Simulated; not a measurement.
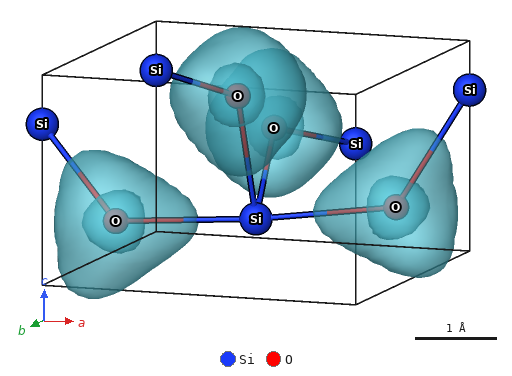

The picture shows: SiO$_{2}$. Isosurface of the ELF at 0.7 (cyan), seen at an oblique angle. Core shells and regions of very low density are left out. Sticks mark near contacts.

Space group P2₁2₁2; a point of a scan over the structure, not its minimum; a structure from a database of computed crystals, not necessarily the ambient phase; not relaxed (largest force 1.5 eV/Å); computed pressure about −6 GPa in this cell; PAW files of the earlier set (soft_1).

These are results of DFT LDA, scalar-relativistic, plane waves, PAW, not measurements.

> Describe the localisation domains.

The ELF exceeds this value in four regions on O in which the atom's valence shell and bonds are merged, counted in one cell of 6 atoms. Regions shared between cells count once. Along the contacts the grid gives the following. Si–O (1.76 Å): the ELF peaks at about 0.85 between the atoms. Si–O (1.82 Å): the ELF peaks at about 0.85 between the atoms.

> Does the calculation give a band gap?

It is gapped, with a Kohn–Sham gap of 5.7 eV on the k-point mesh (the band edges may lie off the mesh, which would make the gap smaller).

Timing: the LDA single point behind this (6 atoms in its input) took 13 s of wall time on 2 threads of Arm Neoverse N1, with a peak memory of 0.38 GiB. The command was `dft run input.yaml --threads 2 --pin off --max-ram 4096MiB --backend cpu --events-out ev --progress --plain --runs-dir out`. The host was shared, and the program was a development build.
